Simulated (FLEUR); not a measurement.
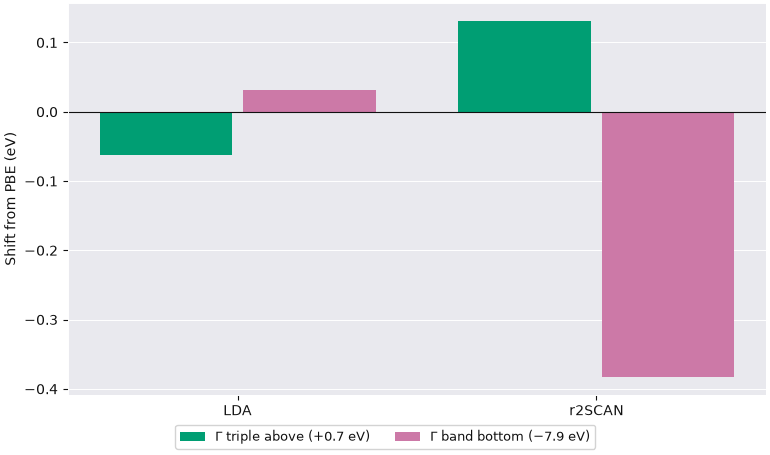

Levels near the Fermi level of bcc Ta, space group Im-3m (No. 229), 1 atom in the primitive cell (cubic a = 3.303 Å), a metal, by three methods on one cell, as shifts from PBE. Each level is counted from the Fermi level of its run and named by k point, degeneracy (spin aside) and side; the legend gives its PBE energy; the band bottom is the lowest valence level above the core-like shells.

Which method departs most from PBE, and how?

r2SCAN: it moves Γ triple above by +0.13 eV and Γ band bottom by −0.38 eV. At these levels the other method stays within 0.06 eV of PBE.

How does the occupied bandwidth compare?

The Fermi level lies 7.87 eV (LDA), 7.90 eV (PBE) and 8.29 eV (r2SCAN) above the band bottom.

```csv
method,Γ triple above (eV),Γ band bottom (eV)
LDA,0.67,−7.87
PBE,0.73,−7.90
r2SCAN,0.86,−8.29
```

Settings. LDA: all-electron, 11×11×11 k mesh, Fermi-Dirac smearing of 0.05 eV (FLEUR MaX-R8.1 (later development tree)). PBE: all-electron, 11×11×11 k mesh, Fermi-Dirac smearing of 0.05 eV (FLEUR). r2SCAN: all-electron, 11×11×11 k mesh, Fermi-Dirac smearing of 0.05 eV (FLEUR). No run carries moments or holds spin-orbit coupling.

Spin-orbit coupling is left out, which matters for Ta. r2SCAN: the meta-GGA is that of a development version, with a GGA for the radial functions and cores and without core tails. The Fermi levels are those of this mesh and smearing.

Wall-clock times: LDA band structure, 11 s on one thread of Arm Neoverse V1; PBE single point, 19 s on one thread of Arm Neoverse V2; r2SCAN band structure, 21 s on one thread of Arm Neoverse V1. Launch command of the longest: `inpgen -f crystal.txt -profile fastHighL; fleur_MPI; fleur_MPI (bands)`. The times give a sense of scale, and aren't a controlled comparison. The hosts were shared with other jobs, which can slow a run.
